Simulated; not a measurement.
# Run report: Pt, single-point calculation (part 2 of 2)

Continued. System: Pt (slab, 12 atoms in the cell). Method: DFT PBE, scalar-relativistic, plane waves, PAW, no spin polarisation; cutoff 420 eV, 4×4×1 k-mesh, Gaussian smearing of 0.1 eV. The structure derives from an entry of the Crystallography Open Database. It belongs to a series of runs on one base structure; here: the slab at its places in the relaxed adsorbed structure.

Geometry of the input (Å; fractional positions):
```
5.6146  0.0000  0.0000
-2.8073  4.8624  0.0000
0.0000  0.0000  24.5643
Pt 0.3333  0.1667  0.3257
Pt 0.3333  0.6667  0.3257
Pt 0.8333  0.1667  0.3257
Pt 0.8333  0.6667  0.3257
Pt 0.6666  0.3333  0.4193
Pt 0.6666  0.8333  0.4193
Pt 0.1667  0.3333  0.4193
Pt 0.1667  0.8333  0.4193
Pt -0.0000  0.4999  0.5130
Pt -0.0000  -0.0001  0.5130
Pt 0.5000  0.4999  0.5130
Pt 0.5000  -0.0001  0.5130
```

## Output, continued
```
  k-point 0: bands = ["-96.1543", "-96.1358", "-96.1357", "-96.1356", "-95.7746", "-95.7743", "-95.7565", "-95.7561", "-95.7560", "-95.7559", "-95.7558", "-95.7552", "-50.5388", "-50.5387", "-50.5385", "-50.4213", "-50.3950", "-50.3947", "-50.3946", "-50.2991", "-50.2990", "-50.2990", "-50.2569", "-50.2567", "-50.2565", "-50.2186", "-50.2185", "-50.2139", "-50.2137", "-50.2135", "-50.0224", "-50.0222", "-50.0221", "-50.0185", "-50.0183", "-50.0182", "-49.9441", "-49.9441", "-49.9425", "-49.9425", "-49.7763", "-49.7434", "-49.7370", "-49.7366", "-49.7360", "-49.7257", "-49.7253", "-49.7247", "-6.7345", "-5.0425", "-4.5176", "-4.0920", "-4.0918", "-4.0917", "-3.8858", "-3.8857", "-3.8856", "-3.3946", "-3.3946", "-3.3946", "-3.3149", "-3.3147", "-3.3146", "-1.8576", "-1.8574", "-1.8572", "-1.4797", "-1.4797", "-1.4794", "-1.3271", "-1.1893", "-1.1893", "-0.9221", "-0.9220", "-0.9059", "-0.7231", "-0.7226", "-0.7225", "-0.7224", "-0.7223", "-0.1493", "-0.1489", "-0.1481", "0.7727", "0.7730", "0.7732", "0.7847", "0.7852", "0.8822", "0.8825", "0.8825", "1.4109", "1.4217", "1.4218", "1.9558", "1.9559", "1.9561", "1.9941", "1.9942", "1.9944", "2.0993", "2.0996", "2.3489", "2.3489", "2.3490", "2.6114", "2.6116", "2.6117", "2.6726", "2.6727", "2.6728", "2.9772", "3.2948", "3.2952", "3.2952", "4.9518", "4.9518", "4.9519", "4.9769", "4.9770", "4.9777", "7.4672", "7.7422", "7.9053", "7.9055", "7.9055", "8.1057", "8.1061", "8.1064", "8.1571"]
  k-point 1: bands = ["-96.1516", "-96.1384", "-96.1357", "-96.1357", "-95.7718", "-95.7716", "-95.7588", "-95.7586", "-95.7560", "-95.7559", "-95.7559", "-95.7557", "-50.5140", "-50.5140", "-50.4929", "-50.4136", "-50.3910", "-50.3882", "-50.3882", "-50.3254", "-50.3254", "-50.2874", "-50.2668", "-50.2317", "-50.2316", "-50.2304", "-50.2114", "-50.1980", "-50.1980", "-50.1828", "-50.0450", "-50.0450", "-50.0436", "-50.0436", "-50.0108", "-50.0073", "-49.9895", "-49.9881", "-49.9556", "-49.9537", "-49.7686", "-49.7416", "-49.7395", "-49.7346", "-49.7345", "-49.7301", "-49.7267", "-49.7265", "-6.2159", "-4.5248", "-4.1566", "-4.0291", "-3.7210", "-3.7131", "-3.7131", "-3.5317", "-3.5317", "-3.2916", "-3.1774", "-3.1774", "-3.0272", "-2.8278", "-2.8278", "-1.8696", "-1.8695", "-1.7583", "-1.6252", "-1.4584", "-1.3118", "-1.3025", "-1.2720", "-1.2719", "-1.1213", "-1.1212", "-0.8582", "-0.8166", "-0.7335", "-0.6458", "-0.6103", "-0.5764", "-0.3777", "-0.3777", "-0.3358", "0.2520", "0.2520", "0.2942", "0.3165", "0.6290", "0.6290", "0.6402", "0.6800", "0.7732", "0.8064", "0.8064", "1.0493", "1.2314", "1.4093", "1.5110", "1.5111", "1.6614", "1.6633", "1.6633", "1.6758", "1.9124", "1.9931", "1.9932", "2.0433", "2.1155", "2.2435", "2.3042", "2.3650", "2.3650", "2.6236", "4.0746", "4.0746", "4.6057", "4.7969", "4.7969", "5.1100", "6.6506", "6.6507", "7.8224", "7.9647", "7.9647", "8.1723", "8.5246", "8.5961", "8.8848", "8.8848", "9.5480"]
  k-point 2: bands = ["-96.1451", "-96.1450", "-96.1357", "-96.1357", "-95.7653", "-95.7653", "-95.7651", "-95.7651", "-95.7560", "-95.7559", "-95.7559", "-95.7558", "-50.4794", "-50.4793", "-50.3977", "-50.3976", "-50.3823", "-50.3823", "-50.3810", "-50.3810", "-50.3609", "-50.3609", "-50.2590", "-50.2589", "-50.1985", "-50.1984", "-50.1726", "-50.1725", "-50.1012", "-50.1012", "-50.0911", "-50.0911", "-50.0802", "-50.0801", "-50.0747", "-50.0746", "-49.9833", "-49.9832", "-49.9806", "-49.9805", "-49.7520", "-49.7519", "-49.7372", "-49.7372", "-49.7304", "-49.7303", "-49.7303", "-49.7301", "-4.9714", "-4.9713", "-3.6249", "-3.6248", "-3.1842", "-3.1841", "-3.1746", "-3.1745", "-3.0846", "-3.0846", "-2.5689", "-2.5689", "-2.3568", "-2.3567", "-2.2135", "-2.2134", "-1.8628", "-1.8628", "-1.8486", "-1.8485", "-1.7104", "-1.7103", "-1.2556", "-1.2555", "-0.9693", "-0.9692", "-0.9283", "-0.9281", "-0.7938", "-0.7937", "-0.6056", "-0.6054", "-0.5869", "-0.5867", "-0.5493", "-0.5493", "-0.4066", "-0.4064", "-0.3872", "-0.3871", "0.1729", "0.1730", "0.3962", "0.3963", "0.4686", "0.4686", "0.6595", "0.6595", "0.7007", "0.7008", "0.8802", "0.8804", "1.3298", "1.3299", "1.3718", "1.3718", "1.5175", "1.5175", "1.9830", "1.9830", "2.1398", "2.1398", "2.3967", "2.3967", "3.7930", "3.7931", "4.2554", "4.2554", "5.0539", "5.0539", "6.7477", "6.7478", "7.0043", "7.0044", "8.8431", "8.8431", "9.4393", "9.4393", "9.4828", "9.4828", "9.6388", "9.6389"]
  k-point 6: bands = ["-96.1470", "-96.1404", "-96.1404", "-96.1338", "-95.7672", "-95.7670", "-95.7606", "-95.7606", "-95.7605", "-95.7605", "-95.7540", "-95.7539", "-50.4826", "-50.4437", "-50.4437", "-50.4016", "-50.3990", "-50.3894", "-50.3893", "-50.3783", "-50.3425", "-50.2969", "-50.2969", "-50.2563", "-50.2002", "-50.1787", "-50.1633", "-50.1632", "-50.1437", "-50.1437", "-50.1166", "-50.1076", "-50.0638", "-50.0564", "-50.0181", "-50.0181", "-50.0163", "-50.0163", "-49.9796", "-49.9785", "-49.7564", "-49.7412", "-49.7411", "-49.7385", "-49.7337", "-49.7337", "-49.7290", "-49.7258", "-5.2948", "-4.0756", "-4.0755", "-3.6897", "-3.2744", "-3.2744", "-3.2287", "-3.0264", "-2.9385", "-2.8962", "-2.8961", "-2.5710", "-2.4087", "-2.4087", "-2.3118", "-2.1137", "-1.9606", "-1.9605", "-1.8281", "-1.8216", "-1.6310", "-1.5270", "-1.4644", "-1.4643", "-1.0686", "-1.0534", "-1.0414", "-1.0413", "-0.9853", "-0.8620", "-0.8620", "-0.6757", "-0.6757", "-0.6636", "-0.4072", "-0.3240", "-0.2076", "-0.2074", "-0.2066", "-0.1316", "-0.0045", "0.3460", "0.3585", "0.4692", "0.4692", "0.5309", "0.6910", "0.6910", "0.8092", "0.9126", "1.0914", "1.2945", "1.2946", "1.7242", "1.7525", "1.7562", "1.8173", "1.8173", "1.9107", "2.0042", "2.0043", "2.0823", "2.2465", "2.2465", "2.4724", "2.4724", "3.5314", "4.7926", "4.7926", "6.2158", "6.5545", "6.6173", "7.8187", "7.8562", "8.2495", "8.2496", "8.5094", "9.0294", "9.2625", "9.4108", "9.6485", "9.8493"]
```

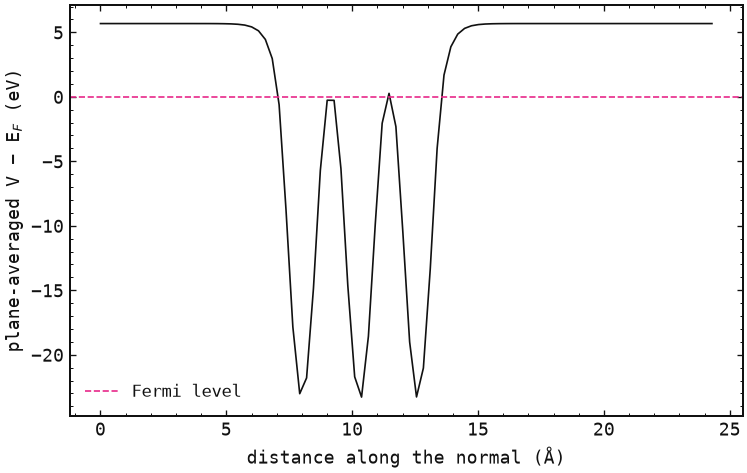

Fig. 1: Plane average of the electrostatic potential energy of an electron across the cell, from the Fermi level. The vacuum level lies 5.68 eV above the Fermi level.

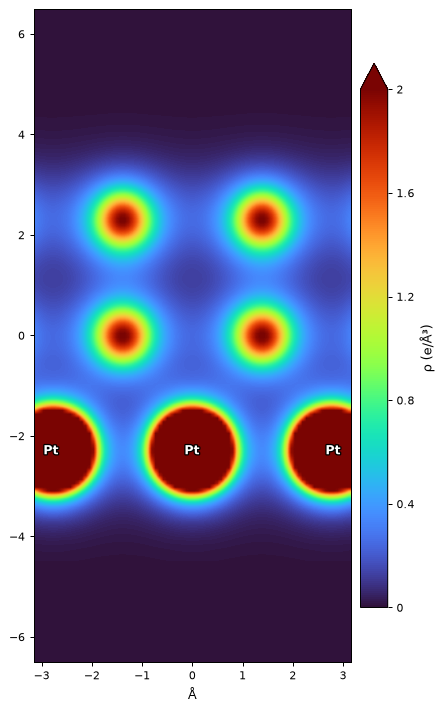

Fig. 2: Valence pseudo-density on the (010) plane of the calculation cell, a cut from vacuum to vacuum. Pt–Pt (2.81 Å): ρ is about 0.35 e/Å³ halfway. The density dies away to nearly zero in the vacuum. The fields are those of the smooth PAW valence density.

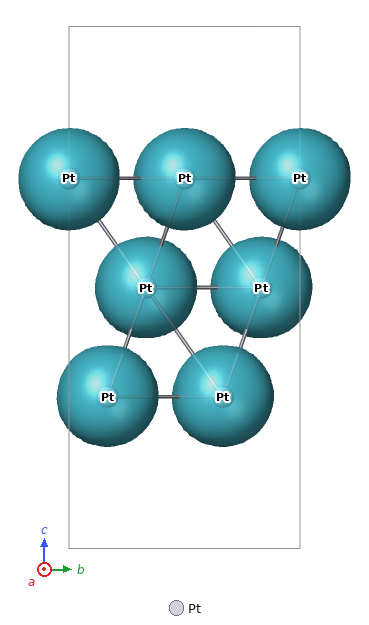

Fig. 3: Isosurface of the valence electron density at 0.6 e/Å³ (cyan), seen along the a axis. Sticks mark near contacts. At this value the density breaks into separate islands; it holds about 80 % of the electrons treated as valence (semicore included). It is pinched off along the Pt–Pt (2.81 Å) contacts. On the grid the lowest density along these lines, outside the cores, is 0.35 e/Å³ (Pt–Pt, 2.81 Å).

Cost: the PBE single point behind this (12 atoms in its input) took 7.4 s of wall time on 4 threads of Intel Xeon 6975P-C (Granite Rapids), with a peak memory of 1.9 GiB. The command was `dft run input.yaml --threads 4 --pin off --max-ram 10240MiB --backend cpu --events-out ev --progress --plain --runs-dir out`. The host was shared, so the time is rough. The program was a development build.
